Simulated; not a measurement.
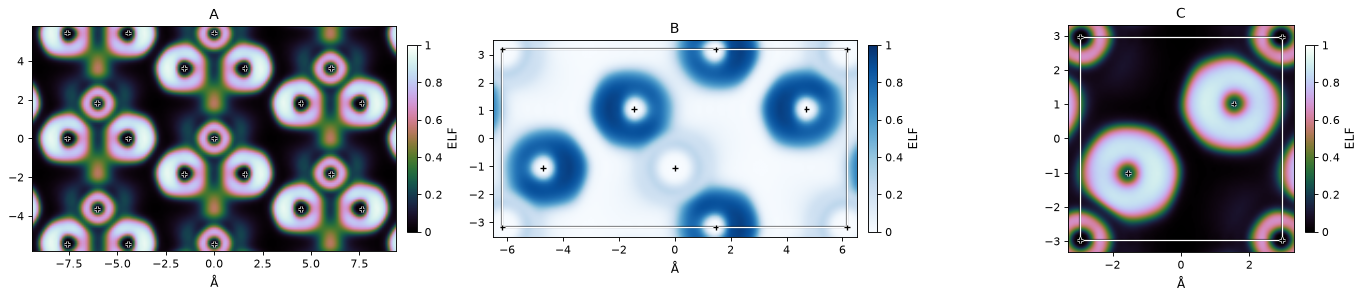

The ELF of 3 systems, each on a plane through atoms (crosses mark nuclei in the plane).

The calculation used DFT PBE+D3(BJ), scalar-relativistic, plane waves, PAW.

System 1: SnS₂, the (110) plane of the conventional cell. Space group P6₃mc; a structure from a database of computed crystals, not necessarily the ambient phase.

```
CELL_PARAMETERS angstrom
3.67585 0.00000 0.00000
-1.83792 3.18338 0.00000
0.00000 0.00000 12.33895
ATOMIC_POSITIONS crystal
Sn 0.33333 0.66667 0.62501
Sn 0.66667 0.33333 0.12501
S 0.66667 0.33333 0.74340
S 0.33333 0.66667 0.24340
S 0.00000 0.00000 0.00659
S 0.00000 0.00000 0.50659
```

System 2: WS₂, the (110) plane of the conventional cell. Space group R3m.

```xyz
9
Lattice="3.1572 0.0000 0.0000 -1.5786 2.7342 0.0000 0.0000 0.0000 18.1179" Properties=species:S:1:pos:R:3 pbc="T T T"
W     1.5786    0.9114    6.0275
W     0.0000    1.8228   12.0667
W     0.0000    0.0000   18.1060
S     1.5786    0.9114    1.5601
S     0.0000    1.8228    7.5994
S     0.0000    0.0000   13.6388
S     0.0000    1.8228    4.4541
S     0.0000    0.0000   10.4935
S     1.5786    0.9114   16.5328
```

System 3: TiCl₃, the (11̄0) plane of the conventional cell. Space group P-31m; a structure from a database of computed crystals, not necessarily the ambient phase; spin-polarised.

Question: Match each panel to its system.

Answer: Panel A is system 2, WS₂: the plane holds W and S. W–S (2.41 Å): the ELF peaks at about 0.85 in the valence shell of S, 0.8 Å from its nucleus, and is about 0.50 at the midpoint. Panel B is system 1, SnS₂: the plane holds Sn and S. Sn–S (2.58 Å): the ELF peaks at about 0.85 in the valence shell of S, 0.8 Å from its nucleus, and is about 0.55 at the midpoint. Panel C is system 3, TiCl₃: the plane holds Ti and Cl. Ti–Cl (2.41 Å): the ELF peaks at about 0.85 in the valence shell of Cl, 0.8 Å from its nucleus, and is about 0.40 at the midpoint.

Wall times, where recorded: PBE+D3(BJ) single point (6 atoms), 47 s on one thread; PBE+D3(BJ) cell relaxation (8 atoms), 77 s on 2 threads. They ran on Intel Xeon at 2.7 GHz. Launch command of the longer: `dft run input.yaml --threads 2 --pin off --max-ram 5120MiB --backend cpu --events-out ev --progress --plain --runs-dir out`. The times give a sense of scale, and aren't a controlled comparison. The hosts were shared, and the program was a development build.
